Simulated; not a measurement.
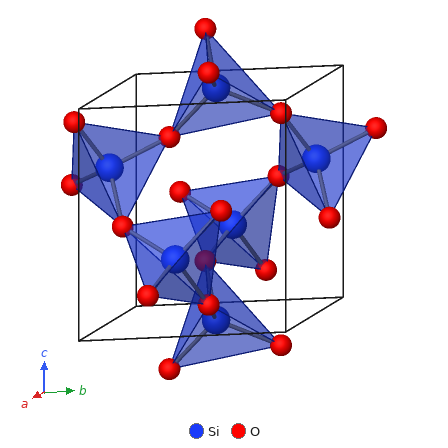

System: SiO₂, space group P3_221 (No. 154). The picture shows the cell.

Starting cell:
```yaml
crystal:
  lattice:
    - [4.91528, 0.00000, 0.00000]
    - [-2.45764, 4.25676, 0.00000]
    - [0.00000, 0.00000, 5.42209]
  atoms:
    - { symbol: Si, position: [0.46612, 0.00000, 0.66667] }
    - { symbol: Si, position: [0.00000, 0.46612, 0.33333] }
    - { symbol: Si, position: [0.53388, 0.53388, 0.00000] }
    - { symbol: O, position: [0.27398, 0.41015, 0.22023] }
    - { symbol: O, position: [0.58985, 0.86384, 0.88690] }
    - { symbol: O, position: [0.13616, 0.72602, 0.55356] }
    - { symbol: O, position: [0.41015, 0.27398, 0.77977] }
    - { symbol: O, position: [0.86384, 0.58985, 0.11310] }
    - { symbol: O, position: [0.72602, 0.13616, 0.44644] }
```

Displacement pattern for amplitude 1 (x, y, z for each atom, in the order of the cell):
```csv
atom,x,y,z
Si1,1.00,0.00,0.00
Si2,-0.50,0.87,0.00
Si3,-0.50,-0.87,0.00
O4,-0.10,0.57,0.76
O5,-0.44,-0.37,0.76
O6,0.54,-0.20,0.76
O7,0.54,0.20,-0.76
O8,-0.10,-0.57,-0.76
O9,-0.44,0.37,-0.76
```

How it was computed, with an electronic-structure code: a normal mode of the cell frozen into a crystal at growing amplitude, by plane-wave density functional theory with PAW datasets, free energies less that of the undisturbed cell; scalar-relativistic. Level: PBE with D3(BJ), no spin polarisation.

- wave cutoff: 420 eV
- k mesh: 6×6×4
- occupations: Gaussian
- smearing width: 0.05 eV
- k shift: (0, 0, 0) (mesh steps)
- start: relaxed

What does the calculation give for the energy change and force along the mode against mode amplitude? The mode amplitude takes the values −0.3000, −0.2250, −0.1500, −0.0750, 0.0000, 0.0750, 0.1500, 0.2250, 0.2625, 0.3000 Å.

The energy rises on both sides of the starting structure, which is therefore a minimum along this path. The energy change is 3836.7 meV/cell at mode amplitude −0.3000 Å and 3097.1 meV/cell at 0.3000 Å; the lowest computed point is at mode amplitude 0.0000 Å (0.0 meV/cell), and no other minimum shows. The force along the mode falls from 28.0 eV/Å at mode amplitude −0.3000 Å to −21.0 eV/Å at 0.3000 Å, and changes sign near 0.000 Å. The harmonic force constant k (E = k x²/2 near the start) is 71.5 eV/Å². The phonon wavenumber is 336 cm⁻¹.

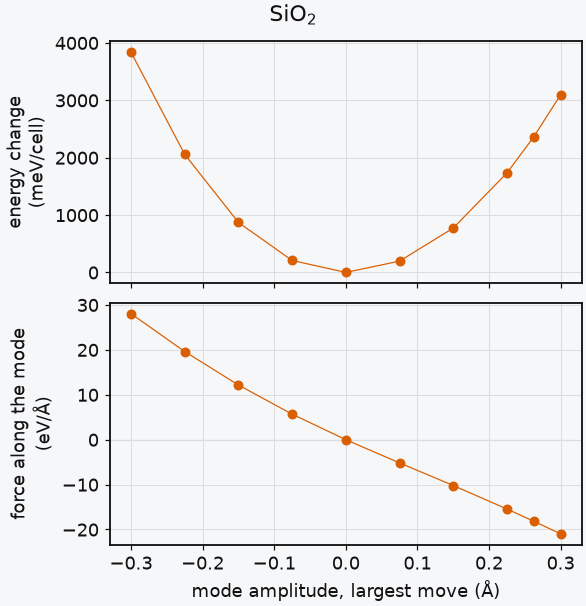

Cost: 10 of the runs behind this (PBE+D3(BJ) single point; inputs of 9 atoms) took 1.8 to 2.5 s of wall time each (median 1.9 s), on 2 threads of Intel Xeon 6975P-C (Granite Rapids). Launch command: `dft run input.yaml --threads 2 --pin off --max-ram 5120MiB --backend cpu --events-out ev --progress --plain --runs-dir out`. The hosts were shared, and the program was a development build.
